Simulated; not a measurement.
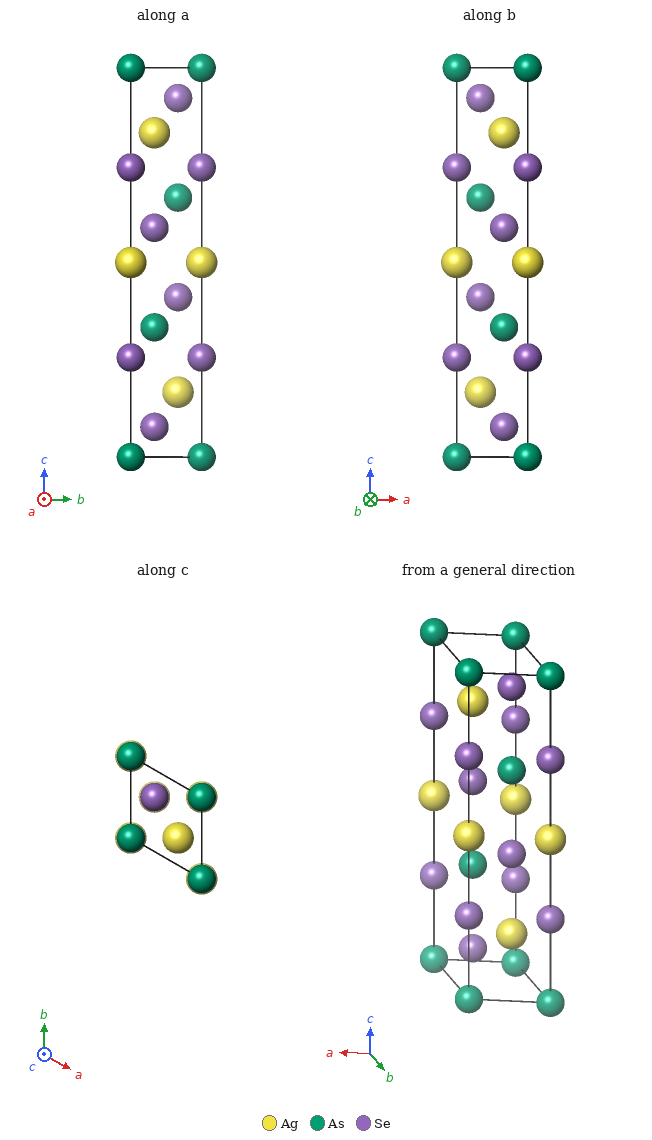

A spheres-only rendering, viewed along the a axis, along the b axis, along the c axis and from a general direction. The parallelepiped is the conventional unit cell.

Edges and angles: a = 4.08 Å, b = 4.08 Å, c = 19.41 Å, α = 90.00°, β = 90.00°, γ = 120.00°.

Count the atoms and give the formula.

Answer. AgAsSe₂. The cell holds 3 Ag, 3 As, 6 Se, counting shared atoms by their share.

Give the crystal system and centring.

Answer. Rhombohedral (trigonal R) lattice; the crystal system is trigonal.

Which space group does it belong to?

Answer. R-3m (No. 166), with Ag on 3b, As on 3a and Se on 6c.

To which structure type does it belong?

Answer. Α-NaFeO₂ type.

The initial geometry was a structure as deposited in the Crystallography Open Database. The cell was then strained or its atoms displaced on purpose. It was run through an electronic-structure code as a DFT input.

At this level of theory the cell isn't at rest (stretched, at -7 GPa), so its distances can differ from those at equilibrium, the more so the softer the solid.

Cost: the PBEsol single point behind this (4 atoms in its input) needed 37 s (wall time) on one thread (processor not recorded). The program was a development build.
